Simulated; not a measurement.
**VPO₅: density, localisation and related maps**

Input file:

```
crystal:
  lattice:
    - [4.3856689764, -3.09877326, 0.0]
    - [4.3856689764, 3.09877326, 0.0]
    - [-1.6228191131, 0.0, 5.9890226671]
  atoms:
    - { symbol: V, position: [0.18436047, 0.18436047, 0.220662] }
    - { symbol: V, position: [0.81563953, 0.81563953, 0.779338] }
    - { symbol: P, position: [0.24580879, 0.24580879, 0.75172446] }
    - { symbol: P, position: [0.75419121, 0.75419121, 0.24827554] }
    - { symbol: O, position: [0.37015027, 0.37015027, 0.275123] }
    - { symbol: O, position: [0.62984973, 0.62984973, 0.724877] }
    - { symbol: O, position: [0.12383855, 0.12383855, 0.89192952] }
    - { symbol: O, position: [0.87616145, 0.87616145, 0.10807048] }
    - { symbol: O, position: [0.55124904, 0.15302109, 0.80308194] }
    - { symbol: O, position: [0.15302109, 0.55124904, 0.80308194] }
    - { symbol: O, position: [0.44875096, 0.84697891, 0.19691806] }
    - { symbol: O, position: [0.84697891, 0.44875096, 0.19691806] }
    - { symbol: O, position: [0.84718797, 0.84718797, 0.49457036] }
    - { symbol: O, position: [0.15281203, 0.15281203, 0.50542964] }
kpoints:
  mp_grid: { grid: [4, 4, 4] }
scf:
  occupations: { method: fermi_dirac, width: 0.02 }
hamiltonian:
  xc: r2scan
  pseudopotentials: { kind: paw }
output:
  forces: true
  stress: true
  populations: true
  efg:
    quadrupole_moments_barn: { V: -0.052, O: -0.02558 }
    contact_densities: true
  write_density: true
  write_potential: true
  elf: true
  volumetric_format: npy
```

Run with:

```sh
dft run input.yaml --threads 1 --pin off --max-ram 2560MiB --backend cpu --events-out ev --progress --plain --runs-dir out
```

Below, planes, directions and counts refer to the conventional cell (a = 8.77 Å, b = 6.20 Å, c = 6.20 Å, α = 90.00°, β = 105.16°, γ = 90.00°).

Space group C2/m; a structure from a database of computed crystals, not necessarily the ambient phase; not relaxed (largest force 1.3 eV/Å); computed without spin polarisation.

The calculation used an electronic-structure code, DFT, r2SCAN, plane-wave PAW, default files, scalar-relativistic.

In a PAW calculation such maps are meaningful between the atoms, not at the nuclei.

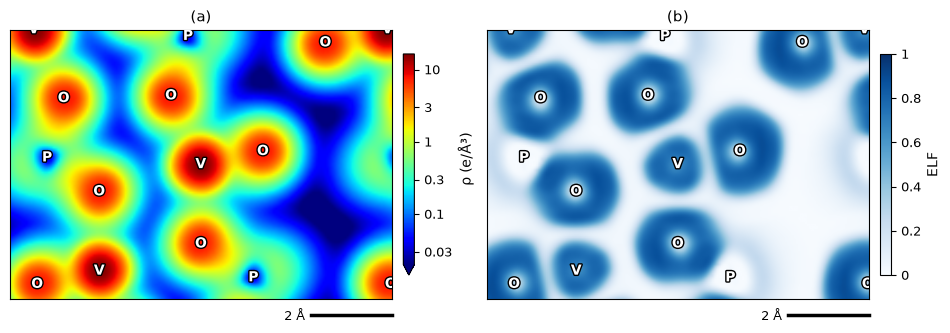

Figure 1. (a) valence pseudo-density; (b) ELF on the (010) plane of the conventional cell.

**Read the bonding off the picture.**

- The plane passes through V, P and O nuclei.
- P–O (1.55 Å): the density is about 1.7 e/Å³ at the midpoint; the ELF peaks at about 0.85 between the atoms (a polar covalent bond).
- V–O (1.58 Å): ρ at the midpoint is about 2.1 e/Å³; the ELF peaks at about 0.75 in the valence shell of O, 0.5 Å from its nucleus, and is about 0.35 at the midpoint.
- Between the atoms the lowest density in this plane is 0.01 e/Å³.
- The features right at V lie inside the PAW spheres, where the map follows smoothed inner orbitals and isn't to be read closely.

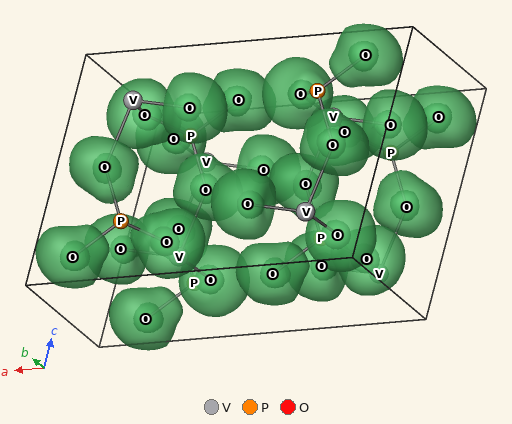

Figure 2. Isosurface of the ELF at 0.7 (green), seen at an oblique angle. Core shells and regions of very low density are left out. Sticks mark near contacts.

**Describe the localisation domains.**

At this value the surface marks out 16 regions on O in which the atom's valence shell and bonds are merged and four regions wrapped around O (the valence shell of each), counted in one cell of 28 atoms. Regions shared between cells count once. Profiles from the grid: P–O (1.53 Å): the ELF peaks at about 0.85 between the atoms: a shared but strongly polarised pair.

**Does the calculation give a band gap?**

It is gapped, with a Kohn–Sham gap of 2.0 eV on the k-point mesh (the band edges may lie off the mesh, which would make the gap smaller).

Time and hardware: the run behind this (14 atoms in its input) took 44 s on one thread of Arm Neoverse V2. The host was shared with other jobs. The program was a development build.
